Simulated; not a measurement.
## Run report: Hf16HO32 (charge +1), geometry relaxation (part 1 of 3)

- system: Hf16HO32 (defect cell, 49 atoms in the cell, total charge +1)
- method: DFT PBEsol, scalar-relativistic, plane waves, PAW, no spin polarisation

The structure derives from a Materials Project entry. It belongs to a series of runs on one base structure; here: H interstitial, charge +1, atoms relaxed at the host's cell.

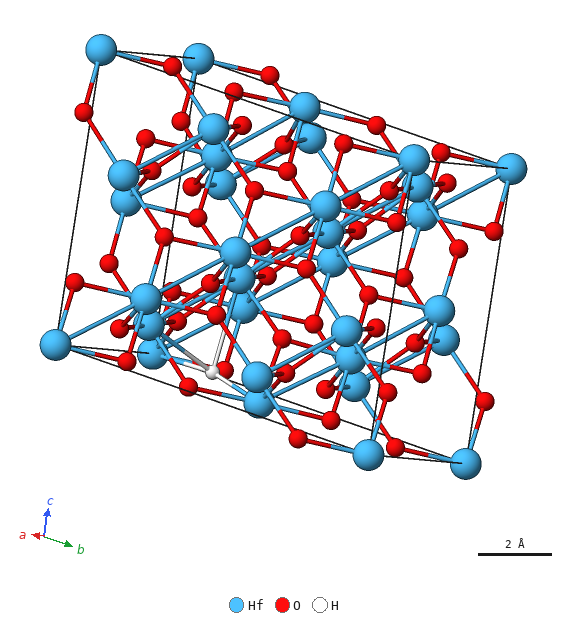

*The structure as given in the input (ball-and-stick view of the cell of the calculation, seen at an oblique angle). An atom can appear more than once, as a periodic image.*

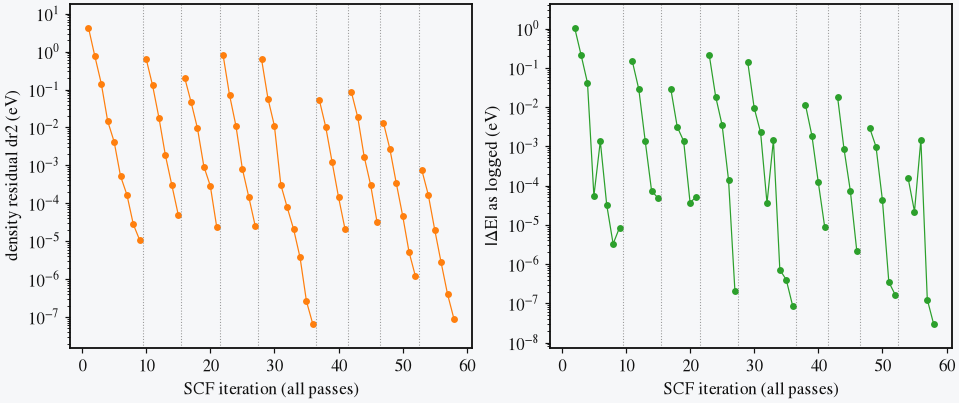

*Convergence of the self-consistent field: density residual dr2 and size of the energy change against the SCF iteration. The dotted lines part the SCF passes of the relaxation: geometry steps, rejected trials and re-solves on a re-selected basis.*

The 9 passes take 5 to 9 iterations each, 58 in all.

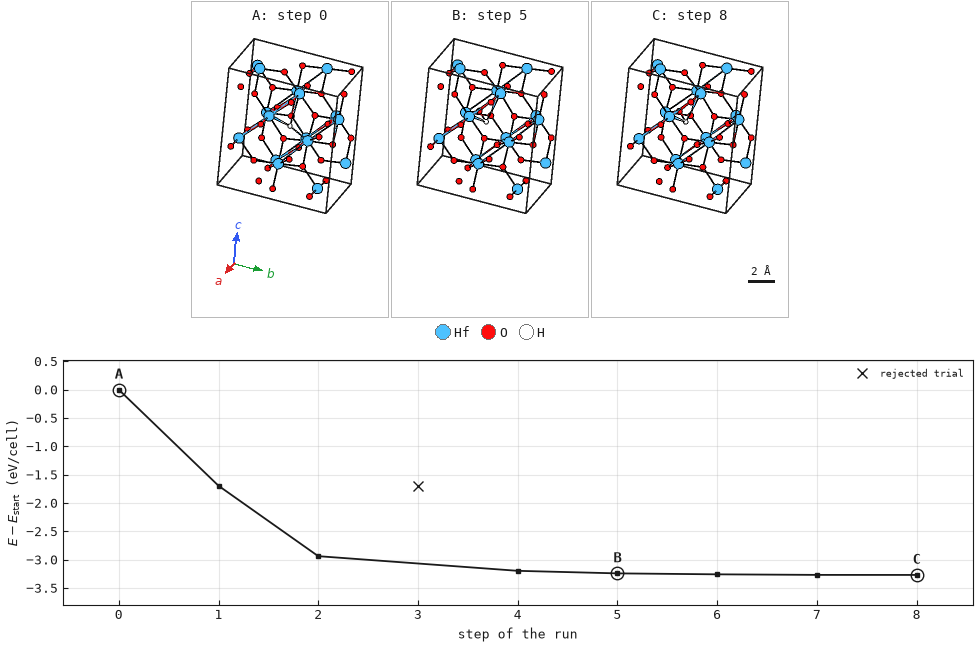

*Frames of the relaxation (ball-and-stick view of the cell of the calculation (origin shifted), seen slightly off an axis) above the curves, on which the letters mark them (the first geometry is step 0 here and step 1 in the log).*

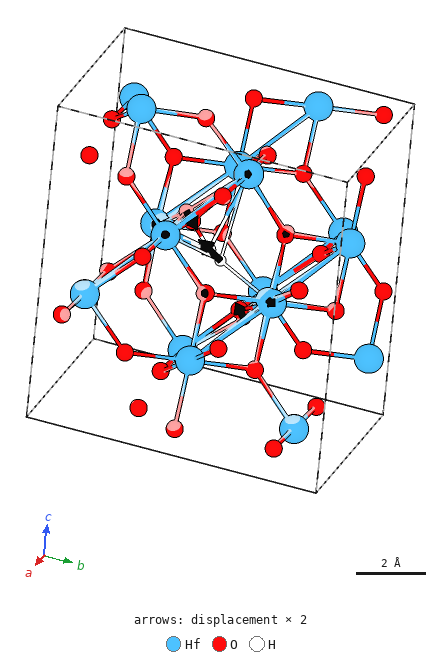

*Start (faint) and end (solid) with the displacements as black arrows, magnified 2 times (ball-and-stick view of the cell of the calculation (origin shifted), seen slightly off an axis).*

After 8 geometry steps the energy has fallen by 3.269 eV per cell of the calculation. Largest force component: 3.4 eV/Å at the start, 0.017 eV/Å at the end. The line search rejected the trial step at point 3 (counted from 0) and went back. The atom that moves furthest is H49 (0.49 Å). By element the largest moves are H 0.49 Å, O 0.34 Å, Hf 0.17 Å. The cell stays as it was. Distances before and after: O25–H49 1.759 → 0.997 Å, Hf1–H49 2.037 → 2.692 Å, Hf5–H49 2.778 → 2.476 Å, Hf12–O25 2.122 → 2.255 Å. New near contacts form: O25–H49 (1.76 → 1.00 Å). Near contacts open: Hf1–H49 (2.04 → 2.69 Å). Among the angles that change: Hf5–H49–Hf9 88.8° → 104.7°, Hf1–O17–Hf9 125.9° → 133.3°, Hf2–O17–Hf9 133.0° → 127.2°. (Atoms are counted from 1 in the order of the input.)

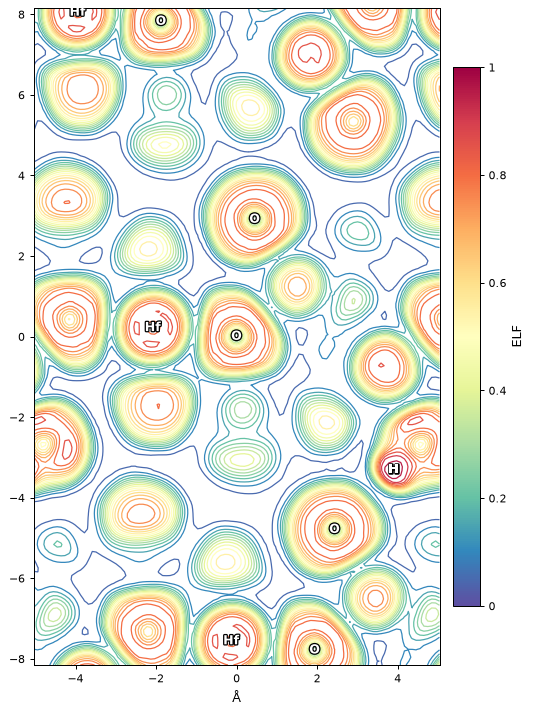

*ELF on the (110) plane of the calculation cell.*

Atoms in the plane: Hf, O and H. Hf–O (2.09 Å): the ELF peaks at about 0.85 in the valence shell of O, 0.6 Å from its nucleus, and drops to about 0.20 between the two atoms. The strong features right at Hf lie inside the PAW spheres (semicore, d or f shells) and say nothing about bonding. In a PAW calculation such maps are meaningful between the atoms, not at the nuclei.

These pictures come from the run below.

The input:
```yaml
crystal:
  lattice:
    - [4.8301248088, 4.8301248088, -6.4194329124]
    - [-4.8301248088, 4.8301248088, 6.4194329124]
    - [4.8301248088, -4.8301248088, 6.4194329124]
  atoms:
    - { symbol: Hf, position: [0.4951561323, 0.4929925482, 0.0027731195] }
    - { symbol: Hf, position: [0.4980040104, 0.7505089239, 0.2486953141] }
    - { symbol: Hf, position: [0.4978916223, -0.0031675508, 0.5016995315] }
    - { symbol: Hf, position: [0.498020649, 0.2500169916, 0.7480477468] }
    - { symbol: Hf, position: [-0.0027858763, -0.0010781222, -0.0010505357] }
    - { symbol: Hf, position: [0.0025076786, 0.2527153898, 0.2491191085] }
    - { symbol: Hf, position: [0.0011671567, 0.501959078, 0.4998703754] }
    - { symbol: Hf, position: [0.0025312964, 0.7540398162, 0.7504682137] }
    - { symbol: Hf, position: [0.5065456167, 0.3785185626, 0.3815585641] }
    - { symbol: Hf, position: [0.4990939083, 0.6234880992, 0.6267575067] }
    - { symbol: Hf, position: [0.4992154758, 0.873060254, 0.8762979787] }
    - { symbol: Hf, position: [0.506505252, 0.1255614201, 0.1286873151] }
    - { symbol: Hf, position: [-0.0028325961, 0.8746738083, 0.372663134] }
    - { symbol: Hf, position: [-0.0035486628, 0.1254607529, 0.6207838112] }
    - { symbol: Hf, position: [-0.0036765488, 0.3762689107, 0.8715727492] }
    - { symbol: Hf, position: [-0.0027149509, 0.6252264214, 0.1232134933] }
    - { symbol: O, position: [0.5108286021, 0.537298127, 0.2352795785] }
    - { symbol: O, position: [0.4982823072, 0.7756109598, 0.472570908] }
    - { symbol: O, position: [0.4984241877, 0.0264338154, 0.7233912188] }
    - { symbol: O, position: [0.5110267232, 0.2761536731, 0.9741776231] }
    - { symbol: O, position: [1.0000857768, 0.0288238012, 0.221705624] }
    - { symbol: O, position: [0.99727216, 0.277847982, 0.4685647791] }
    - { symbol: O, position: [0.9971271491, 0.5293046584, 0.720000902] }
    - { symbol: O, position: [1.0001297081, 0.7790362858, 0.9719344388] }
    - { symbol: O, position: [0.3064418733, 0.1504441214, 0.1566828218] }
    - { symbol: O, position: [0.3066577335, 0.4016254857, 0.4042189849] }
    - { symbol: O, position: [0.3046652953, 0.6528410844, 0.6525166584] }
    - { symbol: O, position: [0.306668373, 0.9030147714, 0.9056569777] }
    - { symbol: O, position: [0.803342581, 0.651553609, 0.1524122944] }
    - { symbol: O, position: [0.8040766915, 0.9046267207, 0.4005362337] }
    - { symbol: O, position: [0.8030909133, 0.1511608563, 0.6525158313] }
    - { symbol: O, position: [0.8041016422, 0.4042844794, 0.9001283034] }
    - { symbol: O, position: [0.6963064236, 0.3497896277, 0.3471362172] }
    - { symbol: O, position: [0.6968968645, 0.5989290784, 0.6020693885] }
    - { symbol: O, position: [0.6947657189, 0.8476963126, 0.8476668137] }
    - { symbol: O, position: [0.6969255162, 0.0954439019, 0.0987300014] }
    - { symbol: O, position: [0.1932803653, 0.847765766, 0.3462054075] }
    - { symbol: O, position: [0.193420013, 0.0980189533, 0.5962341513] }
    - { symbol: O, position: [0.189988962, 0.3560144949, 0.8347429431] }
    - { symbol: O, position: [0.1934239763, 0.5978022305, 0.0960320909] }
    - { symbol: O, position: [0.5026405791, 0.222371885, 0.5281255971] }
    - { symbol: O, position: [0.4978993246, 0.4714085432, 0.7787509153] }
    - { symbol: O, position: [0.4980747541, 0.7198344765, 0.0272465399] }
    - { symbol: O, position: [0.5025100116, 0.9751142312, 0.2808631677] }
    - { symbol: O, position: [1.0006872269, 0.7246452104, 0.5276603257] }
    - { symbol: O, position: [1.0035024959, 0.9774489686, 0.7790909641] }
    - { symbol: O, position: [1.0034737602, 0.2250338027, 0.0266819939] }
    - { symbol: O, position: [1.0008286784, 0.4737478001, 0.2767915744] }
    - { symbol: H, position: [0.3170734487, 0.2842539821, 0.0331463043] }
  host:
    lattice:
      - [4.8301248088, 0.0, 0.0]
      - [0.0, 4.8301248088, 0.0]
      - [0.0, 0.0, 3.2097164562]
    atoms:
      - { symbol: Hf, position: [0.0, 0.0, 0.0] }
      - { symbol: Hf, position: [0.5, 0.5, 0.5] }
      - { symbol: O, position: [0.1949699035, 0.8050300965, 0.5] }
      - { symbol: O, position: [0.3050300965, 0.3050300965, 0.0] }
      - { symbol: O, position: [0.6949699035, 0.6949699035, 0.0] }
      - { symbol: O, position: [0.8050300965, 0.1949699035, 0.5] }
total_charge: 1
basis:
  ecutwfc: 420
  xc_grid: 2
kpoints:
  mp_grid: { grid: [2, 2, 2], shift: [0.5, 0.5, 0.5] }
hamiltonian:
  xc: pbesol
scf:
  occupations: { method: gaussian, width: 0.01 }
output:
  forces: true
  stress: false
  eigenvalues: true
  charged_corrections:
    defect_position: [0.325, 0.315625, 0.040625]
    epsilon: [[27.3137, 0.0, 0.0], [0.0, 27.3137, 0.0], [0.0, 0.0, 31.239]]
  write_density: true
  write_potential: true
  elf: true
  volumetric_format: npy
relax:
  adjacent_minimum: "off"
  f_tol: 0.025
  max_steps: 45
```

Command:
```bash
dft run input.yaml --threads 4 --pin off --max-ram 10240MiB --backend cpu --events-out ev --progress --plain --runs-dir out
```

What the program printed:
```
Engine: dft, x86_64-unknown-linux-gnu
Pseudopotentials: kind: paw
Pseudopotential: Hf, paw, valence charge 26, recommended cutoff 420 eV (normal), Hf.paw
Pseudopotential: O, paw, valence charge 6, recommended cutoff 420 eV (normal), O.paw
Pseudopotential: H, paw, valence charge 1, recommended cutoff 420 eV (normal), H.paw
Functional definition: PBEsol
  exchange = pbesol_x
  correlation = pbesol_c
Crystal: 49 atoms, lattice volume = 599.064 Å³
Basis set: ecut = 420 eV, 11689 PW (Γ), exchange–correlation on 128×128×128 points (8 copies of the dense FFT grid, shifted against one another)
Bands: 365, of which v1, the nominal top of the filled ones, is band 304 counted from 1 (303 counted from 0)
Symmetry: 1 space group operations
Space group: P1 (ITA 1), of the structure as read, at distance tolerance 8.4e-5 Å
k-points: 4 of 8 (time reversal used)
Non-local potential: Hf, projectors of the file, l = 0: 3, l = 1: 2, l = 2: 2, l = 3: 3
Non-local potential: O, projectors of the file, l = 0: 2, l = 1: 2, l = 2: 1
Non-local potential: H, projectors of the file, l = 0: 2, l = 1: 1
PAW form: soft (Blöchl's): semilocal exchange-correlation on the pseudo side does not see the compensation charge
PAW frozen core: Hf, regenerated for the run's functional, and the local potential with it (the file was generated under x = pbe(κ = 0.804, μ = 0.2195149727645171), c = pbe(β = 0.06672455060314922))
PAW frozen core: O, regenerated for the run's functional, and the local potential with it (the file was generated under x = pbe(κ = 0.804, μ = 0.2195149727645171), c = pbe(β = 0.06672455060314922))
PAW one-centre angular grid: Hf, 590 points (default); XC on 64 Gauss nodes
PAW one-centre angular grid: O, 110 points (default); XC on 64 Gauss nodes
PAW one-centre angular grid: H, 110 points (default); XC on 64 Gauss nodes
Initial density: superposition of atomic densities (neutral atoms scaled as one to the charged cell's electrons: chi_scale 0, normalization atom), corrected by the library's trained network
Initial wavefunctions: pseudopotential atomic-orbital guess
Functional: x = pbesol(κ = 0.804, μ = 0.12345679012345678), c = pbesol(β = 0.046)
SCF iter   1: F=—  HF=-267629.846785 eV  |F-HF|=—  |Δ(HF+E_count)|=         —  Δρ=2.27e-2  dr2=4.27e0  ethr=1.77e-3  ⟨swp⟩=6.0  Hψ=4435  notcnv=0  defer=78
preconditioner: auto → Resta (q_TF=auto, 2.735 Å⁻¹)  ε∞=5.2  [insulator: Δε(μ)=2.420 eV  Ē_g=17.739 eV  σ=0.010 eV  W_gap=1.00  n_scr=196 (ndim 8)  ℏωp=36.4 eV  f_vac=0.084  D(μ)=0.00/eV (n_scr^D=0)  ε∞_Penn≈5.2]
SCF iter   2: F=—  HF=-267628.796117 eV  |F-HF|=—  |Δ(HF+E_count)|=    1.05e0  Δρ=8.23e-3  dr2=7.49e-1  ethr=7.02e-4  ⟨swp⟩=2.5  Hψ=2240  notcnv=0  defer=214
SCF iter   3: F=—  HF=-267628.584263 eV  |F-HF|=—  |Δ(HF+E_count)|=   2.12e-1  Δρ=3.72e-3  dr2=1.43e-1  ethr=1.23e-4  ⟨swp⟩=3.0  Hψ=2349  notcnv=0  defer=214
SCF iter   4: F=—  HF=-267628.542955 eV  |F-HF|=—  |Δ(HF+E_count)|=   4.13e-2  Δρ=1.64e-3  dr2=1.46e-2  ethr=2.35e-5  ⟨swp⟩=3.0  Hψ=2958  notcnv=0  defer=213
SCF iter   5: F=—  HF=-267628.543009 eV  |F-HF|=—  |Δ(HF+E_count)|=   5.43e-5  Δρ=7.54e-4  dr2=4.22e-3  ethr=2.40e-6  ⟨swp⟩=2.0  Hψ=2238  notcnv=0  defer=213
SCF iter   6: F=—  HF=-267628.541660 eV  |F-HF|=—  |Δ(HF+E_count)|=   1.35e-3  Δρ=3.00e-4  dr2=5.22e-4  ethr=6.94e-7  ⟨swp⟩=2.0  Hψ=2489  notcnv=0  defer=213
SCF iter   7: F=—  HF=-267628.541692 eV  |F-HF|=—  |Δ(HF+E_count)|=   3.23e-5  Δρ=1.71e-4  dr2=1.67e-4  ethr=8.58e-8  ⟨swp⟩=2.0  Hψ=2263  notcnv=0  defer=213
SCF iter   8: F=—  HF=-267628.541689 eV  |F-HF|=—  |Δ(HF+E_count)|=   3.28e-6  Δρ=6.50e-5  dr2=2.77e-5  ethr=2.75e-8  ⟨swp⟩=2.0  Hψ=2460  notcnv=0  defer=213
SCF iter   9: F=-267628.541689 eV  HF=-267628.541698 eV  |F-HF|=9.00e-6  |Δ(HF+E_count)|=   8.53e-6  Δρ=4.42e-5  dr2=1.06e-5  ethr=2.57e-9  ⟨swp⟩=18.8  Hψ=17832  notcnv=0
SCF 1 converged in 9 iterations: F = -267628.541689 eV  dr2 = 1.06e-5
  greatest PAW one-centre occupation: 0.999 electrons in one spin orbital (limit 2), on the Hf atom at site 11 (counted from 0), in its partial waves of l = 3
relax step   1: F+E_penalty+E_count = -267628.54168873 eV  Δ(F+E_penalty+E_count) = +0.000e0 eV  max|allowed force component| = 3.369e0 eV/Å  Δτ_max = 0.0000 Å  (9 SCF iters, dr2 threshold 1.56e-5 eV, accepted)
Initial density: handed on by an earlier stage of this run
Initial wavefunctions: those handed on with the density
iter 1 solved again at ethr=1.06e-4 eV; its pass at ethr=3.10e-3 eV (dr2=6.46e-1 eV) is discarded
SCF iter   1: F=—  HF=-267630.412124 eV  |F-HF|=—  |Δ(HF+E_count)|=         —  Δρ=1.23e-2  dr2=6.42e-1  ethr=1.06e-4  ⟨swp⟩=1.2  Hψ=4846  notcnv=0  defer=213
preconditioner: auto → Resta (q_TF=auto, 2.735 Å⁻¹)  ε∞=5.2  [insulator: Δε(μ)=3.800 eV  Ē_g=17.679 eV  σ=0.010 eV  W_gap=1.00  n_scr=196 (ndim 8)  ℏωp=36.4 eV  f_vac=0.085  D(μ)=0.00/eV (n_scr^D=0)  ε∞_Penn≈5.2]
SCF iter   2: F=—  HF=-267630.267165 eV  |F-HF|=—  |Δ(HF+E_count)|=   1.45e-1  Δρ=5.98e-3  dr2=1.28e-1  ethr=1.06e-4  ⟨swp⟩=3.0  Hψ=2455  notcnv=0  defer=213
SCF iter   3: F=—  HF=-267630.238484 eV  |F-HF|=—  |Δ(HF+E_count)|=   2.87e-2  Δρ=1.81e-3  dr2=1.77e-2  ethr=2.11e-5  ⟨swp⟩=3.0  Hψ=2863  notcnv=0  defer=213
SCF iter   4: F=—  HF=-267630.237103 eV  |F-HF|=—  |Δ(HF+E_count)|=   1.38e-3  Δρ=6.44e-4  dr2=1.83e-3  ethr=2.91e-6  ⟨swp⟩=3.0  Hψ=2344  notcnv=0  defer=213
SCF iter   5: F=—  HF=-267630.237030 eV  |F-HF|=—  |Δ(HF+E_count)|=   7.30e-5  Δρ=2.09e-4  dr2=3.02e-4  ethr=3.01e-7  ⟨swp⟩=2.0  Hψ=2407  notcnv=0  defer=213
SCF iter   6: F=-267630.236967 eV  HF=-267630.236982 eV  |F-HF|=1.49e-5  |Δ(HF+E_count)|=   4.84e-5  Δρ=9.13e-5  dr2=5.02e-5  ethr=1.64e-8  ⟨swp⟩=17.2  Hψ=16173  notcnv=0
SCF 2 converged in 6 iterations: F = -267630.236967 eV  dr2 = 5.02e-5
[... from here on the iterations of each SCF are left out, up to the last one ...]
relax step   2: F+E_penalty+E_count = -267630.23696710 eV  Δ(F+E_penalty+E_count) = -1.695e0 eV  max|allowed force component| = 2.542e0 eV/Å  Δτ_max = 0.1947 Å  (6 SCF iters, dr2 threshold 1.00e-4 eV, accepted)
preconditioner: auto → Resta (q_TF=auto, 2.735 Å⁻¹)  ε∞=5.2  [insulator: Δε(μ)=4.319 eV  Ē_g=17.723 eV  σ=0.010 eV  W_gap=1.00  n_scr=196 (ndim 8)  ℏωp=36.4 eV  f_vac=0.086  D(μ)=0.00/eV (n_scr^D=0)  ε∞_Penn≈5.2]
SCF 3 converged in 6 iterations: F = -267631.479436 eV  dr2 = 2.39e-5
relax step   3: F+E_penalty+E_count = -267631.47943590 eV  Δ(F+E_penalty+E_count) = -1.242e0 eV  max|allowed force component| = 1.488e0 eV/Å  Δτ_max = 0.1944 Å  (6 SCF iters, dr2 threshold 1.00e-4 eV, accepted)
preconditioner: auto → Resta (q_TF=auto, 2.735 Å⁻¹)  ε∞=5.2  [insulator: Δε(μ)=4.322 eV  Ē_g=17.752 eV  σ=0.010 eV  W_gap=1.00  n_scr=196 (ndim 8)  ℏωp=36.4 eV  f_vac=0.087  D(μ)=0.00/eV (n_scr^D=0)  ε∞_Penn≈5.2]
SCF 4 converged in 6 iterations: F = -267630.250039 eV  dr2 = 2.56e-5
relax step   4: F+E_penalty+E_count = -267630.25003903 eV  Δ(F+E_penalty+E_count) = +1.229e0 eV  max|allowed force component| = 1.416e1 eV/Å  Δτ_max = 0.1949 Å  (6 SCF iters, dr2 threshold 1.00e-4 eV, rejected (line search))
preconditioner: auto → Resta (q_TF=auto, 2.735 Å⁻¹)  ε∞=5.2  [insulator: Δε(μ)=4.333 eV  Ē_g=17.724 eV  σ=0.010 eV  W_gap=1.00  n_scr=196 (ndim 8)  ℏωp=36.4 eV  f_vac=0.087  D(μ)=0.00/eV (n_scr^D=0)  ε∞_Penn≈5.2]
SCF 5 converged in 9 iterations: F = -267631.738008 eV  dr2 = 6.45e-8
relax step   5: F+E_penalty+E_count = -267631.73800831 eV  Δ(F+E_penalty+E_count) = -2.586e-1 eV  max|allowed force component| = 9.994e-1 eV/Å  Δτ_max = 0.0969 Å  (9 SCF iters, accepted)
preconditioner: auto → Resta (q_TF=auto, 2.735 Å⁻¹)  ε∞=5.2  [insulator: Δε(μ)=4.343 eV  Ē_g=17.733 eV  σ=0.010 eV  W_gap=1.00  n_scr=196 (ndim 8)  ℏωp=36.4 eV  f_vac=0.087  D(μ)=0.00/eV (n_scr^D=0)  ε∞_Penn≈5.2]
SCF 6 converged in 5 iterations: F = -267631.783101 eV  dr2 = 2.14e-5
relax step   6: F+E_penalty+E_count = -267631.78310116 eV  Δ(F+E_penalty+E_count) = -4.509e-2 eV  max|allowed force component| = 4.375e-1 eV/Å  Δτ_max = 0.1000 Å  (5 SCF iters, dr2 threshold 1.00e-4 eV, accepted)
preconditioner: auto → Resta (q_TF=auto, 2.735 Å⁻¹)  ε∞=5.2  [insulator: Δε(μ)=4.354 eV  Ē_g=17.735 eV  σ=0.010 eV  W_gap=1.00  n_scr=196 (ndim 8)  ℏωp=36.4 eV  f_vac=0.086  D(μ)=0.00/eV (n_scr^D=0)  ε∞_Penn≈5.2]
SCF 7 converged in 5 iterations: F = -267631.799914 eV  dr2 = 3.24e-5
relax step   7: F+E_penalty+E_count = -267631.79991405 eV  Δ(F+E_penalty+E_count) = -1.681e-2 eV  max|allowed force component| = 1.606e-1 eV/Å  Δτ_max = 0.1198 Å  (5 SCF iters, dr2 threshold 3.67e-5 eV, accepted)
preconditioner: auto → Resta (q_TF=auto, 2.735 Å⁻¹)  ε∞=5.2  [insulator: Δε(μ)=4.349 eV  Ē_g=17.732 eV  σ=0.010 eV  W_gap=1.00  n_scr=196 (ndim 8)  ℏωp=36.4 eV  f_vac=0.086  D(μ)=0.00/eV (n_scr^D=0)  ε∞_Penn≈5.2]
SCF 8 converged in 6 iterations: F = -267631.809839 eV  dr2 = 1.18e-6
```

Cost: the PBEsol relaxation behind this (49 atoms in its input) took 6.6 min on 4 threads of AMD EPYC 7B13 (Zen 3), with a peak memory of 4.1 GiB. The machine was shared with other jobs. The program was a development build.
